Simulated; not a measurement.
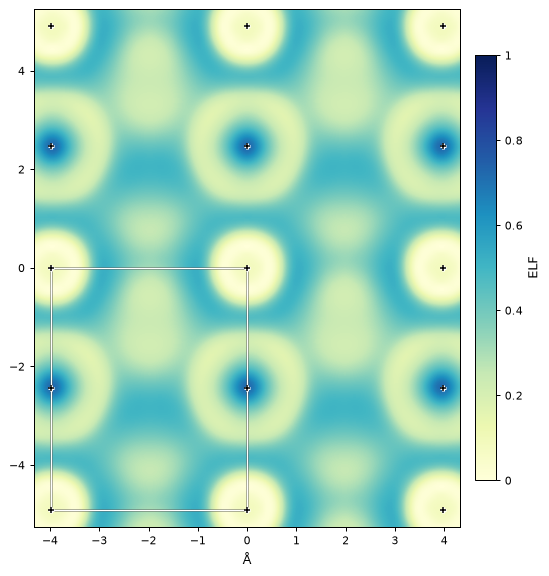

The ELF on a plane through atoms (crosses mark nuclei in the plane).

Computed with DFT r2SCAN, scalar-relativistic, plane waves, PAW.

Candidates:
A. AlNi$_{2}$, a = 3.98 Å, b = 3.98 Å, c = 4.91 Å, α = 90.00°, β = 90.00°, γ = 120.00°. Space group P-3m1; a cell that goes back to a database of computed crystals (as listed there, or changed since), not necessarily the ambient phase; computed without spin polarisation.
B. Pt, a = 3.12 Å, b = 3.12 Å, c = 3.22 Å, α = 90.00°, β = 90.00°, γ = 90.00°. Space group I4/mmm; a structure from a database of computed crystals, not necessarily the ambient phase; changed on purpose from its base cell (strain -0.015 along x and y, +0.015 along z, atoms carried along); computed pressure about −3 GPa in this cell.

Which system is this?

Candidate A: AlNi$_{2}$ on the (010) plane of the conventional cell, which holds Al and Ni. Al–Ni (2.43 Å): the ELF is about 0.35 at the midpoint. Al–Ni (2.48 Å): the ELF is about 0.40 at the midpoint.

Cost: one of the runs behind this, the r2SCAN single point, took 61 s on one thread of Intel Xeon at 2.5 GHz (Skylake/Cascade Lake), with a peak memory of 0.51 GiB. The host was shared, so the time is rough. The program was a development build.
